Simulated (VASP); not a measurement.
# Run report: Sb, geometry relaxation (part 3 of 5)

Sb (2 atoms in the cell); Kohn-Sham DFT of a periodic cell, PBE, VASP PAW PBE potentials, recommended, no spin polarisation (VASP 6.6.1); cutoff 600 eV, 9×7×6 k-mesh, Gaussian smearing of 0.05 eV. The structure derives from a Materials Project entry. It belongs to a series of runs on one base structure; here: cell sheared at random, sigma 0.06, atoms nudged by 0.01 A.

Geometry of the input (Å; fractional positions):
```
-0.1372  -2.2379  -2.0515
-0.2330  2.6705  -2.4840
4.7835  -0.0958  0.3702
Sb 0.5028  0.5032  0.5015
Sb 0.9972  0.9968  0.9985
```

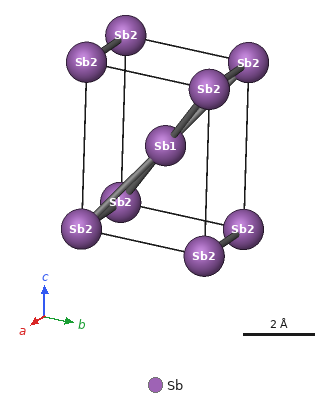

The input geometry (ball-and-stick view of the cell of the calculation, seen slightly off an axis; atoms are numbered from 1 in the order of the input).

OSZICAR, continued:
```
RMM:   4    -0.817964352731E+01   -0.82635E-07   -0.14626E-06  2319   0.105E-02
  45 F= -.81796435E+01 E0= -.81792315E+01  d E =-.382211E-03
       N       E                     dE             d eps       ncg     rms          rms(c)
DAV:   1    -0.817964383917E+01   -0.39449E-06   -0.10191E-05  3909   0.188E-02    0.618E-03
RMM:   2    -0.817964377867E+01    0.60506E-07   -0.18926E-07  1769   0.362E-03
  46 F= -.81796438E+01 E0= -.81792325E+01  d E =-.382463E-03
       N       E                     dE             d eps       ncg     rms          rms(c)
DAV:   1    -0.817964276695E+01    0.10722E-05   -0.32394E-04  3579   0.105E-01    0.113E-02
RMM:   2    -0.817963986421E+01    0.29027E-05   -0.63887E-06  3389   0.212E-02    0.676E-03
RMM:   3    -0.817963860815E+01    0.12561E-05   -0.40574E-06  3316   0.129E-02    0.134E-03
RMM:   4    -0.817963865901E+01   -0.50862E-07   -0.29440E-07  1826   0.471E-03
  47 F= -.81796387E+01 E0= -.81792324E+01  d E =-.377343E-03
       N       E                     dE             d eps       ncg     rms          rms(c)
DAV:   1    -0.817964840134E+01   -0.97932E-05   -0.23732E-04  3565   0.893E-02    0.110E-02
RMM:   2    -0.817964582200E+01    0.25793E-05   -0.45159E-06  3221   0.178E-02    0.664E-03
RMM:   3    -0.817964384732E+01    0.19747E-05   -0.29097E-06  2984   0.108E-02    0.107E-03
RMM:   4    -0.817964384623E+01    0.10837E-08   -0.20392E-07  1767   0.392E-03
  48 F= -.81796438E+01 E0= -.81792334E+01  d E =-.382530E-03
       N       E                     dE             d eps       ncg     rms          rms(c)
DAV:   1    -0.817966827440E+01   -0.24427E-04   -0.28793E-04  3882   0.108E-01    0.493E-03
RMM:   2    -0.817966871804E+01   -0.44364E-06   -0.73946E-06  3368   0.228E-02
  49 F= -.81796687E+01 E0= -.81792627E+01  d E =-.248718E-04
       N       E                     dE             d eps       ncg     rms          rms(c)
DAV:   1    -0.817971571260E+01   -0.47438E-04   -0.25867E-03  3924   0.324E-01    0.140E-02
RMM:   2    -0.817972014331E+01   -0.44307E-05   -0.70908E-05  3420   0.698E-02    0.853E-03
RMM:   3    -0.817971992846E+01    0.21485E-06   -0.92789E-06  3420   0.278E-02
  50 F= -.81797199E+01 E0= -.81793239E+01  d E =-.760822E-04
       N       E                     dE             d eps       ncg     rms          rms(c)
DAV:   1    -0.817970319801E+01    0.16945E-04   -0.10370E-02  3902   0.649E-01    0.276E-02
RMM:   2    -0.817972033328E+01   -0.17135E-04   -0.27468E-04  3420   0.137E-01    0.169E-02
RMM:   3    -0.817971917017E+01    0.11631E-05   -0.35796E-05  3420   0.547E-02    0.327E-03
RMM:   4    -0.817971985472E+01   -0.68455E-06   -0.55756E-06  3251   0.235E-02
  51 F= -.81797199E+01 E0= -.81793319E+01  d E =-.760085E-04
       N       E                     dE             d eps       ncg     rms          rms(c)
DAV:   1    -0.817973368113E+01   -0.14511E-04   -0.29513E-03  3789   0.346E-01    0.150E-02
RMM:   2    -0.817973768601E+01   -0.40049E-05   -0.72946E-05  3420   0.706E-02    0.904E-03
RMM:   3    -0.817973678677E+01    0.89924E-06   -0.86368E-06  3420   0.266E-02
  52 F= -.81797368E+01 E0= -.81793464E+01  d E =-.929405E-04
```

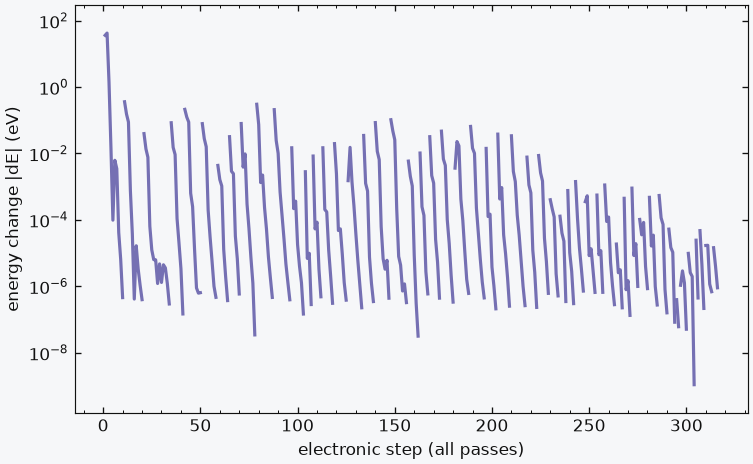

Convergence of the self-consistent field: energy change |dE| against the electronic step. Each stretch between dotted lines is the SCF of one geometry step of a relaxation. The 52 ionic steps take 2 to 14 electronic steps each. The density is held fixed in the first few steps, and dE rises again when its update begins.

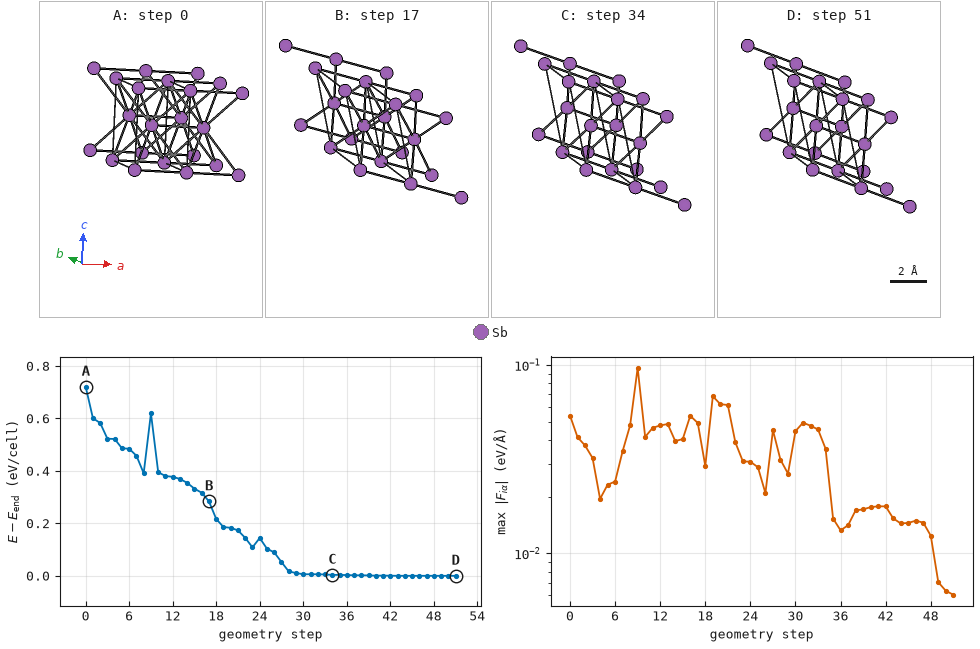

Frames of the relaxation (ball-and-stick view of the cell of the calculation, repeated 2 × 2 × 1, seen slightly off an axis) above the curves, on which the letters mark them (steps are counted from 0).

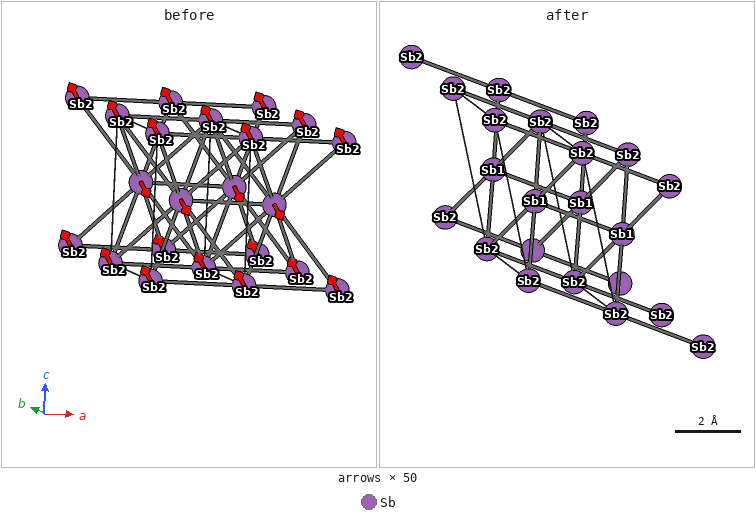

Before (left) and after (right) the relaxation, at one scale (ball-and-stick view of the cell of the calculation, repeated 2 × 2 × 1, seen slightly off an axis). The red arrows give the displacements (without the part carried along by the change of the cell), magnified 50 times. The largest moves relative to the cell, 0.016 Å, are those of Sb1 and Sb2. Cell: a 3.039 → 3.117 Å (+2.6 %), b 3.655 → 4.433 Å (+21.3 %), c 4.799 → 5.335 Å (+11.2 %), α 97.5° → 90.0°, β 94.7° → 125.7°, γ 94.4° → 89.9°. Volume +14.1 %. Among the contacts that change: Sb1–Sb2 3.348 → 4.405 Å, Sb1–Sb1 3.039 → 3.117 Å. Among the angles that change: Sb2–Sb1–Sb2 113.3° → 88.7°, Sb1–Sb1–Sb2 65.7° → 90.3°, Sb1–Sb1–Sb2 114.3° → 89.7°. The space group (tolerance 0.01 Å) goes from P-1 (No. 2) to Pmmn (No. 59). Over 51 geometry steps the energy falls by 0.721 eV per cell of the calculation. The largest force component goes from 0.054 to 0.006 eV/Å. (Atoms are counted from 1 in the order of the input.)

Parts of OUTCAR:
```
SYSTEM = Sb
   PREC = Accurate
   ENCUT = 600
   EDIFF = 1E-6
   ISMEAR = 0
   LREAL = .False.
   LASPH = .True.
   NELM = 80
   ISIF = 3
   GGA = PE
   IBRION = 2
   NSW = 60
   EDIFFG = -0.01

 ion  position               nearest neighbor table
   1  0.503  0.503  0.501-   2 3.01   2 3.07   2 3.35   2 3.37   2 3.52   2 3.52   2 3.56   2 3.58

   2  0.997  0.997  0.999-   1 3.01   1 3.07   1 3.35   1 3.37   1 3.52   1 3.52   1 3.56   1 3.58

  LATTYP: Found a triclinic cell.
 ALAT       =     5.8877812461
 B/A-ratio  =     0.8150332625
 C/A-ratio  =     1.2445440950
 COS(alpha) =     0.0031947323
 COS(beta)  =     0.4504171956
 COS(gamma) =     0.8575456406

  Lattice vectors:

 A1 = (   4.9206554800,   2.1421298300,   2.4216518000)
 A2 = (   4.7834791500,  -0.0958201000,   0.3701727700)
 A3 = (   0.0413562300,   7.1464088200,   1.6189200000)

Analysis of symmetry for initial positions (statically):
=====================================================================
 Subroutine PRICEL returns:
 Original cell was already a primitive cell.

 Routine SETGRP: Setting up the symmetry group for a
 triclinic supercell.

 Subroutine GETGRP returns: Found  2 space group operations
 (whereof  1 operations were pure point group operations)
 out of a pool of  2 trial point group operations.

The static configuration has the point symmetry C_1 .
 The point group associated with its full space group is S_2 .

Analysis of symmetry for dynamics (positions and initial velocities):
=====================================================================
 Subroutine PRICEL returns:
 Original cell was already a primitive cell.

 Routine SETGRP: Setting up the symmetry group for a
 triclinic supercell.

 Subroutine GETGRP returns: Found  2 space group operations
 (whereof  1 operations were pure point group operations)
 out of a pool of  2 trial point group operations.

The dynamic configuration has the point symmetry C_1 .
 The point group associated with its full space group is S_2 .

 Subroutine INISYM returns: Found  2 space group operations
 (whereof  1 operations are pure point group operations),
 and found     1 'primitive' translations

----------------------------------------------------------------------------------------

                                     Primitive cell

  volume of cell :      52.4566

  direct lattice vectors                    reciprocal lattice vectors
    -0.137176330 -2.237949930 -2.051479030     0.014307624 -0.224873542 -0.243096289
    -0.232996430  2.670508960 -2.484038060     0.019539993  0.186104957 -0.204327704
     4.783479150 -0.095820100  0.370172770     0.210414927  0.002616184 -0.016923808

  length of vectors
     3.039046470  3.654634116  4.798737558     0.331464363  0.277068001  0.211110637

  position of ions in fractional coordinates (direct lattice)
     0.502770600  0.503171580  0.501454560
     0.997229400  0.996828420  0.998545440

  ion indices of the primitive-cell ions
   primitive index   ion index
                 1           1
                 2           2

----------------------------------------------------------------------------------------

 KPOINTS: Automatic mesh

Automatic generation of k-mesh.
 Grid dimensions read from file:
 generate k-points for:    9    7    6

 Generating k-lattice:

  Cartesian coordinates                     Fractional coordinates (reciprocal lattice)
     0.001589736 -0.024985949 -0.027010699     0.111111111  0.000000000  0.000000000
     0.002791428  0.026586422 -0.029189672     0.000000000  0.142857143  0.000000000
     0.035069154  0.000436031 -0.002820635     0.000000000  0.000000000  0.166666667

  Length of vectors
     0.036829374  0.039581143  0.035185106

  Shift w.r.t. Gamma in fractional coordinates (k-lattice)
     0.000000000  0.000000000  0.000000000

 Subroutine IBZKPT returns following result:
 ===========================================

 Found    190 irreducible k-points:

 Following reciprocal coordinates:
            Coordinates               Weight
  0.000000  0.000000  0.000000      1.000000
  0.111111  0.000000 -0.000000      2.000000
  0.222222  0.000000 -0.000000      2.000000
  0.333333  0.000000 -0.000000      2.000000
  0.444444  0.000000 -0.000000      2.000000
 -0.000000  0.142857 -0.000000      2.000000
  0.111111  0.142857  0.000000      2.000000
  0.222222  0.142857 -0.000000      2.000000
  0.333333  0.142857 -0.000000      2.000000
  0.444444  0.142857  0.000000      2.000000
 -0.444444  0.142857  0.000000      2.000000
 -0.333333  0.142857  0.000000      2.000000
 -0.222222  0.142857  0.000000      2.000000
 -0.111111  0.142857  0.000000      2.000000
 -0.000000  0.285714 -0.000000      2.000000
  0.111111  0.285714 -0.000000      2.000000
  0.222222  0.285714  0.000000      2.000000
  0.333333  0.285714 -0.000000      2.000000
  0.444444  0.285714 -0.000000      2.000000
 -0.444444  0.285714  0.000000      2.000000
 -0.333333  0.285714  0.000000      2.000000
 -0.222222  0.285714 -0.000000      2.000000
 -0.111111  0.285714  0.000000      2.000000
  0.000000  0.428571 -0.000000      2.000000
 [... further k-points ...]
   k-points           NKPTS =    190   k-points in BZ     NKDIM =    190   number of bands    NBANDS=      9
   number of dos      NEDOS =    301   number of ions     NIONS =      2
   total plane-waves  NPLWV =  28800
   dimension x,y,z NGX =    24 NGY =   30 NGZ =   40
   dimension x,y,z NGXF=    48 NGYF=   60 NGZF=   80
   ions per type =               2
   NGX,Y,Z   is equivalent  to a cutoff of  13.13, 13.65, 13.86 a.u.
   NGXF,Y,Z  is equivalent  to a cutoff of  26.26, 27.29, 27.71 a.u.
 SYSTEM =  Sb
   PREC   = accura    normal or accurate (medium, high low for compatibility)
   ISTART =      0    job   : 0-new  1-cont  2-samecut
   ICHARG =      2    charge: 1-file 2-atom 10-const
   ISPIN  =      1    spin polarized calculation?
   LNONCOLLINEAR =      F non collinear calculations
   LSORBIT =      F    spin-orbit coupling
   LASPH  =      T    aspherical Exc in radial PAW
   ENCUT  =  600.0 eV  44.10 Ry    6.64 a.u.   6.07  7.30  9.58*2*pi/ulx,y,z
   NELM   =     80;   NELMIN=  2; NELMDL= -5     # of ELM steps
   EDIFF  = 0.1E-05   stopping-criterion for ELM
   LREAL  =      F    real-space projection
   EDIFFG = -.1E-01   stopping-criterion for IOM
   NSW    =     60    number of steps for IOM
   IBRION =      2    ionic relax: 0-MD 1-quasi-New 2-CG
   NFREE  =      1    steps in history (QN), initial steepest desc. (CG)
   ISIF   =      3    stress and relaxation
   ISYM   =      2    0-nonsym 1-usesym 2-fastsym
   POTIM  = 0.5000    time-step for ionic-motion
   TEBEG  =    0.0;   TEEND  =   0.0 temperature during run
   PSTRESS=    0.0 pullay stress
   NELECT =      10.0000    total number of electrons
   NUPDOWN=      -1.0000    fix difference up-down
   EMIN   =  10.00;   EMAX   =-10.00  energy-range for DOS
   EFERMI =   0.00;   METHOD = LEGACY
   ISMEAR =     0;   SIGMA  =   0.05  broadening in eV -4-tet -1-fermi 0-gaus
   EFERMI_NEDOS =   21; number of points for ismear=-14 and -15
   IALGO  =     68    algorithm
   IMIX   =      4    mixing-type and parameters
     AMIX     =   0.40;   BMIX     =  1.00
     AMIX_MAG =   1.60;   BMIX_MAG =  1.00
  volume/ion in A,a.u.               =      26.23       177.00
  Fermi-wavevector in a.u.,A,eV,Ry     =   0.942197  1.780493 12.078360  0.887734
  Thomas-Fermi vector in A             =   2.069782
   LORBIT       =      0    0 simple, 1 ext, 2 COOP (PROOUT), +10 PAW based schemes
   GGA     = PE    functional components
   LHFCALC =     F    Hartree Fock is set to
   AEXX    =    0.0000 exact exchange contribution
   IVDW    =     0    specifies the selected vdW correction
   LEPSILON=     F    determine dielectric tensor
   LRPA    =     F    only Hartree local field effects (RPA)
 conjugate gradient relaxation of ions
 non-spin polarized calculation
 RMM-DIIS sequential band-by-band and
 Gauss-broadening in eV      SIGMA  =   0.05
  energy-cutoff  :      600.00
  volume of cell :       52.46
 maximum number of plane-waves:      1775
   NGX = 13   NGY = 15   NGZ = 19

--------------------------------------- Ionic step        1  -------------------------------------------

 number of electron      10.0000001 magnetization

 Free energy of the ion-electron system (eV)
  ---------------------------------------------------
  ext. energy  EPLUGINS =         0.00000000
  ---------------------------------------------------
  free energy    TOTEN  =        -7.45871876 eV

  energy without entropy =       -7.45714377  energy(sigma->0) =       -7.45793127

------------------------ aborting loop because EDIFF is reached ----------------------------------------

  FORCE on cell =-STRESS in cart. coord.  units (eV):
  Direction    XX          YY          ZZ          XY          YZ          ZX
  --------------------------------------------------------------------------------------
  -------------------------------------------------------------------------------------
  Total        1.5525905      2.0223315      2.2078109      1.2035164      0.9049327     -0.9102207
  in kB       47.4206601     61.7679260     67.4330102     36.7589148     27.6392943    -27.8008056
  external PRESSURE =      58.8738654 kB  Pullay stress =       0.0000000 kB

 VOLUME and BASIS-vectors are now :
 -----------------------------------------------------------------------------
  energy-cutoff  :      600.00
  volume of cell :       52.46
      direct lattice vectors                 reciprocal lattice vectors
    -0.137176330 -2.237949930 -2.051479030     0.014307624 -0.224873542 -0.243096289
    -0.232996430  2.670508960 -2.484038060     0.019539993  0.186104957 -0.204327704
     4.783479150 -0.095820100  0.370172770     0.210414927  0.002616184 -0.016923808

 POSITION                                       TOTAL-FORCE (eV/Angst)
 -----------------------------------------------------------------------------------
      2.21249      0.17050     -2.09570        -0.053990     -0.024225      0.008305
      4.40747      0.33461     -4.15232         0.053990      0.024225     -0.008305
```

Timing: the PBE cell relaxation behind this (2 atoms in its input) took 14 min of wall time on one MPI rank of Intel Xeon Platinum 8559C (Emerald Rapids). Command: `mpirun -np 1 vasp_std > vasp.out`. The host was shared with other jobs, which can slow a run.
